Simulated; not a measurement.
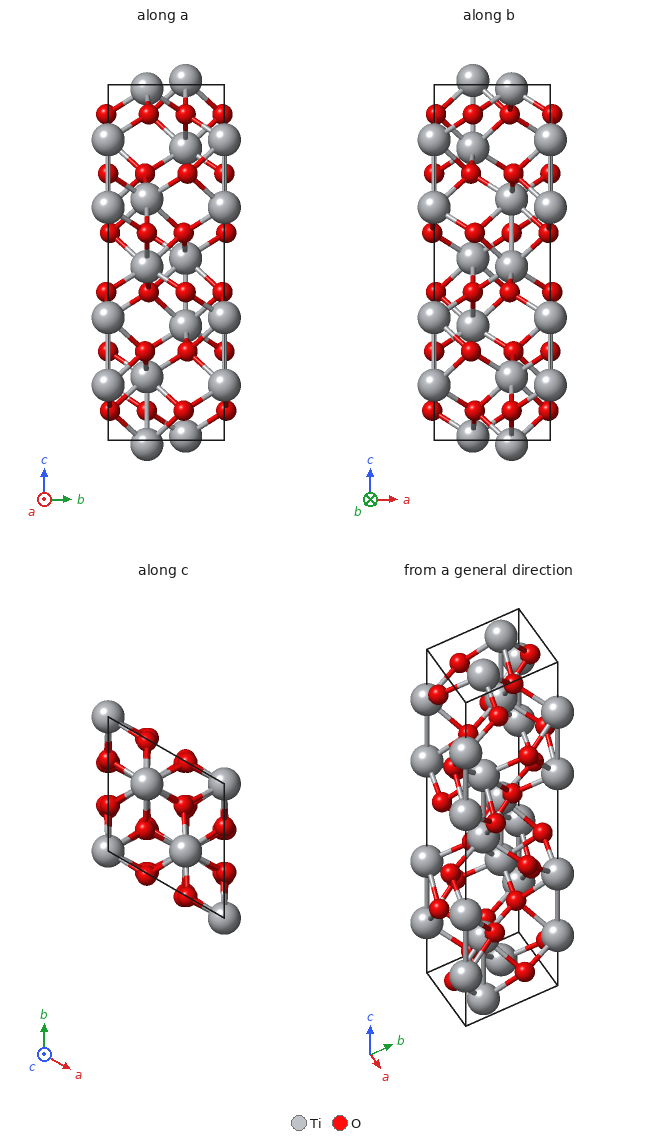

Structure drawing (ball-and-stick), viewed along the a axis, along the b axis, along the c axis and from a general direction. The conventional unit cell is outlined; an atom on or near a face, edge or corner is repeated at each equivalent position.

Cell constants: a = 5.15 Å, b = 5.15 Å, c = 13.64 Å, α = 90.00°, β = 90.00°, γ = 120.00°.

The composition is Ti₂O₃.

### Give the crystal system and centring.

Rhombohedral (trigonal R) lattice; the crystal system is trigonal.

### Which of the 230 space groups is it?

R-3c (No. 167), with Ti on 12c and O on 18e.

### Which prototype does it follow?

Corundum.

### To which atoms is each Ti bonded?

Each Ti has six O and one Ti (about 2.0 to 2.1 Å to O, 2.6 Å to Ti). Some metal-metal contacts may not be counted.

### Which atoms are bonded to O?

Four Ti at about 2.0 to 2.1 Å.

### How far does the bonding extend?

The bonds build a three-dimensional framework.

Provenance: a structure as deposited in the Crystallography Open Database. Earlier steps of the study may have refined or changed the cell and positions. The program was used for an electronic-structure calculation on it.

Time and hardware: the r2SCAN single point behind this (10 atoms in its input) took 15 s on 4 threads of Intel Xeon 6975P-C (Granite Rapids), with a peak memory of 0.99 GiB. Command: `dft run input.yaml --threads 4 --pin off --max-ram 8192MiB --backend cpu --events-out ev --progress --plain --runs-dir out`. The host was shared with other jobs. The program was a development build.
